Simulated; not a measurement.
**Single-point calculation, with input and output: Sr2HN**

The run: single-point calculation of Sr2HN (R-3m, 4 atoms in the cell). Method and program: DFT PBE, scalar-relativistic, plane waves, PAW, no spin polarisation.

The structure derives from a Materials Project entry. It belongs to a series of runs on one base structure; here: structure listed in a database for this formula (R-3m, No. 166).

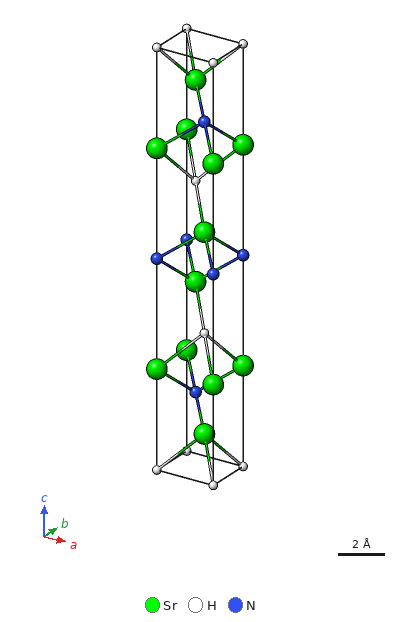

The structure (ball-and-stick view of the cell 3 times as large as that of the calculation, set on its symmetry axes, seen slightly off an axis). An atom can appear more than once, as a periodic image. Near neighbours in the periodic cell (some may lie outside the picture): Sr has 3 H at 2.84 Å and 3 N at 2.59 Å; H has 6 Sr at 2.84 Å; N has 6 Sr at 2.59 Å.

Input:
```yaml
crystal:
  lattice:
    - [1.9067488437, 1.1008619582, 6.302261]
    - [-1.9067488437, 1.1008619582, 6.302261]
    - [0.0, -2.2017239163, 6.302261]
  atoms:
    - { symbol: Sr, position: [0.76125588, 0.76125588, 0.76125588] }
    - { symbol: Sr, position: [0.23874412, 0.23874412, 0.23874412] }
    - { symbol: H, position: [0.0, 0.0, 0.0] }
    - { symbol: "N", position: [0.5, 0.5, 0.5] }
basis:
  ecutwfc: 420
kpoints:
  mp_grid: { grid: [6, 6, 6] }
hamiltonian:
  xc: pbe
scf:
  occupations: { method: gaussian, width: 0.1 }
  lower_state_search: "off"
output:
  forces: true
  stress: true
  eigenvalues: true
```

Run on 1 thread of Arm Neoverse V2, 24 GiB of memory available, shared host.

Launched with:
```bash
dft run input.yaml --threads 1 --pin off --max-ram 2560MiB --backend cpu --events-out ev --progress --plain --runs-dir out
```

Log:
```
basis.fft_grid_basis auto: the FFT boxes are laid along the combinations [[1, 0, -1], [0, 1, -1], [0, 0, 1]] of the cell's own vectors, 3.813, 3.813 and 6.676 Å long. The dense box has 27×27×45 points. Along the cell's own vectors, as sized, it would have 45×45×45, 2.78 times as many. Of the 12 symmetry operations that the crystal satisfies within crystal.symmetry.tolerance (time reversal apart; of a slab, those that keep its plane) the dense box along the cell's own vectors carries 12, and the one as laid loses 8 of those. basis.fft_grid_basis: typed keeps the cell's own vectors: state it where this run's energies or levels are differenced outside the engine with another run's, or held beside a run that keeps those vectors.
Engine: dft, aarch64-unknown-linux-gnu
Pseudopotentials: kind: paw
Pseudopotential: Sr, paw, valence charge 10, recommended cutoff 420 eV (normal), Sr.paw
Pseudopotential: H, paw, valence charge 1, recommended cutoff 420 eV (normal), H.paw
Pseudopotential: N, paw, valence charge 5, recommended cutoff 420 eV (normal), N.paw
Functional definition: PBE
  parameter kappa = 0.804
  parameter beta = 0.06672455060314922
  exchange = pbe_x(kappa = kappa, mu = beta*pi^2/3)
  correlation = pbe_c(beta = beta)
Crystal: 4 atoms, lattice volume = 79.373 Å³
Basis set: ecut = 420 eV, 1533 PW (Γ), FFT grids on a1−a3, a2−a3, a3, exchange–correlation on 54×54×90 points (8 copies of the dense FFT grid, shifted against one another)
Bands: 17, of which v1, the nominal top of the filled ones, is band 13 counted from 1 (12 counted from 0)
Symmetry: 12 space group operations
Space group: R-3m (ITA 166), of the structure as read, at distance tolerance 4.3e-5 Å
k-points: 32 of 216
Non-local potential: Sr, projectors of the file, l = 0: 3, l = 1: 2, l = 2: 2
Non-local potential: H, projectors of the file, l = 0: 2, l = 1: 1
Non-local potential: N, projectors of the file, l = 0: 2, l = 1: 2, l = 2: 1
PAW form: soft (Blöchl's): semilocal exchange-correlation on the pseudo side does not see the compensation charge
PAW one-centre angular grid: Sr, 110 points (default); XC on 64 Gauss nodes
PAW one-centre angular grid: H, 110 points (default); XC on 64 Gauss nodes
PAW one-centre angular grid: N, 110 points (default); XC on 64 Gauss nodes
Initial density: superposition of atomic densities (neutral atoms: chi_scale 0, normalization atom), corrected by the library's trained network
Initial wavefunctions: pseudopotential atomic-orbital guess
Functional: x = pbe(κ = 0.804, μ = 0.2195149727645171), c = pbe(β = 0.06672455060314922)
SCF iter   1: F=—  HF=-7490.755151 eV  |F-HF|=—  |Δ(HF+E_count)|=         —  Δρ=9.54e-4  dr2=1.56e-3  ethr=1.77e-3  ⟨swp⟩=9.2  Hψ=3713  notcnv=0
preconditioner: auto → none  [insulator: Δε(μ)=1.845 eV  Ē_g=13.734 eV  σ=0.100 eV  W_gap=1.00  n_scr=16 (ndim 8)  ℏωp=19.5 eV  f_vac=0.000  D(μ)=0.00/eV (n_scr^D=0)  ε∞_Penn≈3.0]
SCF iter   2: F=—  HF=-7490.756909 eV  |F-HF|=—  |Δ(HF+E_count)|=   1.76e-3  Δρ=6.95e-4  dr2=4.07e-4  ethr=6.00e-6  ⟨swp⟩=3.2  Hψ=1394  notcnv=0
SCF iter   3: F=—  HF=-7490.757022 eV  |F-HF|=—  |Δ(HF+E_count)|=   1.13e-4  Δρ=3.16e-4  dr2=5.67e-5  ethr=1.57e-6  ⟨swp⟩=2.6  Hψ=943  notcnv=0
SCF iter   4: F=—  HF=-7490.757174 eV  |F-HF|=—  |Δ(HF+E_count)|=   1.52e-4  Δρ=8.59e-5  dr2=7.38e-6  ethr=2.18e-7  ⟨swp⟩=2.0  Hψ=896  notcnv=0
SCF iter   5: F=—  HF=-7490.757172 eV  |F-HF|=—  |Δ(HF+E_count)|=   2.12e-6  Δρ=2.64e-5  dr2=6.94e-7  ethr=2.84e-8  ⟨swp⟩=2.5  Hψ=948  notcnv=0
SCF iter   6: F=-7490.757172 eV  HF=-7490.757172 eV  |F-HF|=3.08e-8  |Δ(HF+E_count)|=   1.03e-7  Δρ=6.43e-6  dr2=4.15e-8  ethr=3.85e-10  ⟨swp⟩=5.4  Hψ=3023  notcnv=0
SCF 1 converged in 6 iterations: F = -7490.757172 eV  dr2 = 4.15e-8
  greatest PAW one-centre occupation: 0.987 electrons in one spin orbital (limit 2), on the Sr atom at site 1 (counted from 0), in its partial waves of l = 0
```

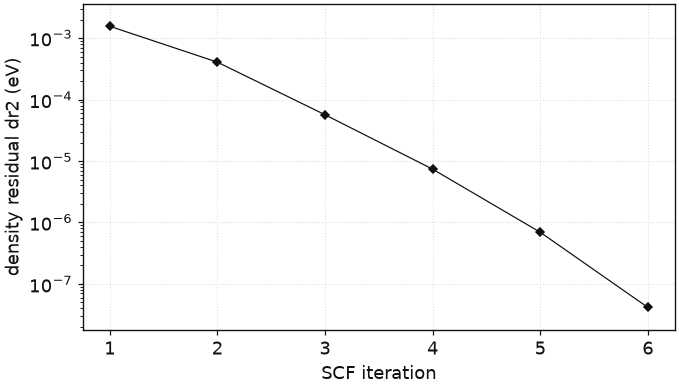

Convergence of the self-consistent field: density residual dr2 against the SCF iteration. The residual falls at every step.

```
SCF converged after 6 iterations
Free energy (F): -7490.757172 eV
Harris-Foulkes:  -7490.757172 eV  (|F-HF|=3.08e-8)
Internal energy: -7490.757172 eV  (E = F + TS)
E sigma→0 (E₀):  -7490.757172 eV
Fermi energy:    7.832397 eV
--- Per-component energies (eV) ---
  E_band       = -173.778960
  E_kinetic    = 634.284432
  E_local      = -1630.492531  (includes V_loc(G=0)·N_el)
  E_nonlocal   = 450.871402
  E_hartree    = 442.728643
  E_xc         = -417.235574
  E_vxc        = -414.075419  (∫ρ·V_xc dr)
  E_paw        = -5516.185981  (= ΣΔE_a)
  E_vpaw       = -99.825294  (= ΣTr[D̂ρ^β])
  E_aug_tail   = -0.001013  (compensation charges beyond the density's cutoff)
  E_ewald      = -1454.726550
  E_smearing   = -0.000000  (= −TS)
  E_closure    = 0.000000  (closes the sum)
  Σ components = -7490.757172   (vs F -7490.757172, Δ=0.00e0)
--- Forces (eV/Å), atoms counted from 1 ---
  atom   1  Sr     0.00000000    -0.00000000    -0.01841918
  atom   2  Sr     0.00000000     0.00000000     0.01841918
  atom   3  H     -0.00000000     0.00000000    -0.00000000
  atom   4  N      0.00000000     0.00000000    -0.00000000
  max |Σ_I F_I| component: 1.04e-17 eV/Å
--- Stress (GPa, compression-positive) ---
        0.326823       0.000000       0.000000
        0.000000       0.326823       0.000000
        0.000000       0.000000       0.546450
  P = ⅓ Tr σ = 0.4000 GPa (4.000 kbar)
--- Band table (eV; the first three rows and the last of 32) ---
  k-point 0: bands = ["-26.8506", "-26.7501", "-9.5337", "-8.6857", "-8.6857", "-8.6298", "-8.5904", "-8.5904", "-3.5548", "3.3983", "5.4220", "6.7209", "6.7209", "11.3071", "11.5565", "11.6285", "11.6285"]
  k-point 1: bands = ["-26.8325", "-26.7447", "-9.4715", "-8.8554", "-8.7397", "-8.7293", "-8.6311", "-8.6077", "-3.4600", "3.4896", "5.7944", "6.7185", "6.7931", "10.4307", "10.8015", "11.6758", "11.8302"]
  k-point 2: bands = ["-26.7921", "-26.7376", "-9.4078", "-9.1254", "-8.9259", "-8.8090", "-8.7022", "-8.6483", "-3.3552", "3.9449", "6.1651", "6.6273", "6.8914", "9.4030", "9.9028", "11.5944", "12.2999"]
  k-point 31: bands = ["-26.8398", "-26.7612", "-9.3910", "-8.8115", "-8.6736", "-8.6736", "-8.6029", "-8.6029", "-3.4893", "3.1722", "6.2791", "6.7527", "6.7527", "9.1215", "11.6906", "11.8264", "11.8264"]
```

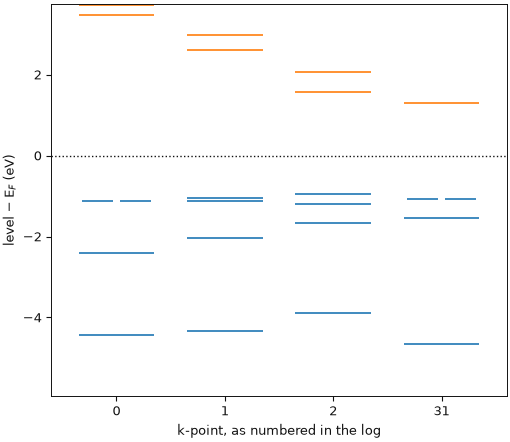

Kohn–Sham levels near the Fermi level (dotted) at the few k-points that the log prints; levels within 0.02 eV of each other stand side by side. Among these points the highest filled and lowest empty levels are 2.23 eV apart; the gap on the full mesh, 1.82 eV, has an edge at a point that isn't printed.

Results in brief:

- outcome: converged
- space group (tolerance 0.01 Å): R-3m (166)
- electrons treated: 26
- free energy: −7490.7572 eV
- Fermi energy: 7.832 eV
- gap on the k-point mesh: 1.82 eV
- pressure: 0.40 GPa
- largest force (length of the vector): 0.018 eV/Å
- wall time: 2.1 s
- peak memory: 0.32 GiB
